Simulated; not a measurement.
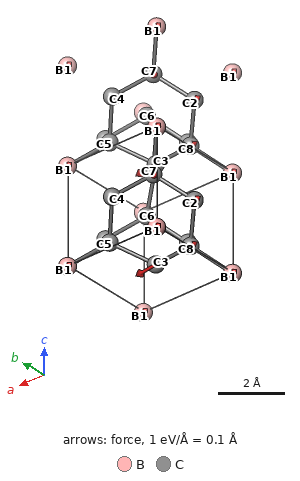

Starting geometry of solid BC$_{7}$ (set up in P1) with the computed forces as red arrows. A ball-and-stick model of the cell of the calculation, repeated 1 × 1 × 2 with one cell outlined, seen from a free direction.

All numbers below come from an electronic-structure code, DFT PBEsol, scalar-relativistic, plane waves, PAW.

The input:
```yaml
crystal:
  lattice:
    - [3.6009608368, 0.0, 0.0]
    - [0.0, 3.6009608368, 0.0]
    - [0.0, 0.0, 3.6009608368]
  atoms:
    - { symbol: B, position: [0.0100238643, -0.0021307856, -0.0018522811] }
    - { symbol: C, position: [0.0100238643, 0.4978692144, 0.4981477189] }
    - { symbol: C, position: [0.4298329502, 0.5149154989, 0.0129659676] }
    - { symbol: C, position: [0.5100238643, -0.0021307856, 0.4981477189] }
    - { symbol: C, position: [0.7550635876, 0.7429089377, 0.2531079956] }
    - { symbol: C, position: [0.7550635876, 0.2528294911, 0.7431874422] }
    - { symbol: C, position: [0.264984141, 0.7429089377, 0.7431874422] }
    - { symbol: C, position: [0.264984141, 0.2528294911, 0.2531079956] }
basis:
  ecutwfc: 420
kpoints:
  mp_grid: { grid: [10, 10, 10] }
hamiltonian:
  xc: pbesol
scf:
  occupations: { method: gaussian, width: 0.15 }
output:
  forces: true
  stress: true
  eigenvalues: true
  write_density: true
  write_potential: true
  elf: true
  volumetric_format: npy
relax:
  adjacent_minimum: "off"
  f_tol: 0.01
  max_steps: 80
  cell: { stress_tol: 0.1 }
```

Run as
```bash
dft run input.yaml --threads 2 --pin off --max-ram 5120MiB --backend cpu --events-out ev --progress --plain --runs-dir out
```

> Is this structure relaxed? If not, where do the atoms go?

It isn't relaxed: the largest force vector, on C3, is 9.19 eV/Å. The atoms end up moving mostly along the starting forces (cosine between the two patterns 0.90). C3 moves most: 0.26 Å roughly along [3 −1 −1]. By element the largest moves are C 0.26 Å, B 0.04 Å. The cell stays as it was. Near-neighbour distances that change, for instance: C3–C6 1.791 → 1.549 Å, C3–C7 1.404 → 1.549 Å, C3–C8 1.411 → 1.549 Å, C3–C5 1.671 → 1.549 Å. Among the angles between lasting bonds that change: C7–C3–C8 129.6° → 110.6°, C5–C3–C6 94.7° → 110.6°, C3–C5–C4 100.8° → 110.5°. The space group (tolerance 0.01 Å) goes from P1 (No. 1) to P-43m (No. 215). After 4 accepted moves (5 points after the start) the energy has fallen by 183 meV per atom. The largest force component goes from 9.1 to 0.0025 eV/Å. Pressure: 7.40 GPa at the start and 0.06 GPa at the end. The SCF was repeated once at an unchanged geometry on a basis and grid sized afresh for the cell, which shifted the energy by less than 0.05 meV per atom at most. Cost: 3.1 min on 2 threads of Intel(R) Xeon(R) Platinum 8375C CPU @ 2.90GHz (Ice Lake), with other jobs on the host, peak memory 0.87 GiB.
